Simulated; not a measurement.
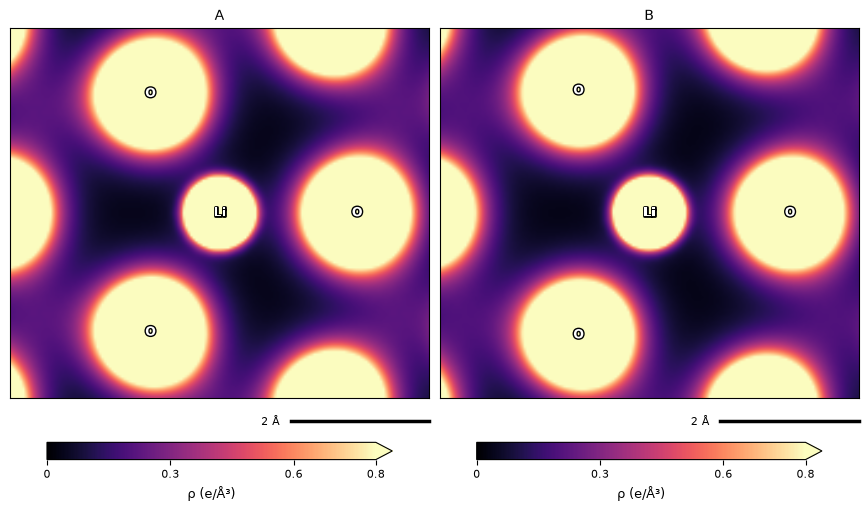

LiNbO3. The valence pseudo-density of two cells that differ in size, on the (111) plane of each (indices in the axes of the calculation cell), at one length scale and on one colour scale: B has 11.8 Å³ an atom and A 11.0.

Space group R-3c; a point of a scan over the structure, not its minimum; PAW files of the earlier set (soft_1).

The calculation used DFT PBE, scalar-relativistic, plane waves, PAW.

The larger cell:

```xyz
10
Lattice="2.6725 1.5429 4.7518 -2.6725 1.5429 4.7518 0.0000 -3.0859 4.7518" Properties=species:S:1:pos:R:3 pbc="T T T"
Li    0.0000    0.0000    3.5638
Li    0.0000    0.0000   10.6915
Nb    0.0000    0.0000    0.0000
Nb    0.0000    0.0000    7.1276
O    -0.6396   -1.5429    5.9397
O     1.6560    0.2176    5.9397
O    -1.0164    1.3254    5.9397
O     0.6396    1.5429    8.3156
O    -1.6560   -0.2176    8.3156
O     1.0164   -1.3254    8.3156
```

The smaller cell: a = 5.563 Å, b = 5.563 Å, c = 5.563 Å, α = 55.99°, β = 55.99°, γ = 55.99°.

What does the compression do to the bonding and the properties?

Answer. From the larger cell to the smaller, Li–O goes from 2.03 to 1.99 Å, and the density at its midpoint from 0.3 to 0.34 e/Å³; the pressure goes from −14 to −3.2 GPa; the Kohn–Sham gap goes from 2.2 eV to 2.4 eV.

Of two timed runs behind this (PBE single point; inputs of 10 atoms), the shorter needed 17 s of wall time and the longer 19 s, on 2 threads of Arm Neoverse N1. Launch command: `dft run input.yaml --threads 2 --pin off --max-ram 4096MiB --backend cpu --events-out ev --progress --plain --runs-dir out`. The hosts were shared, and the program was a development build.
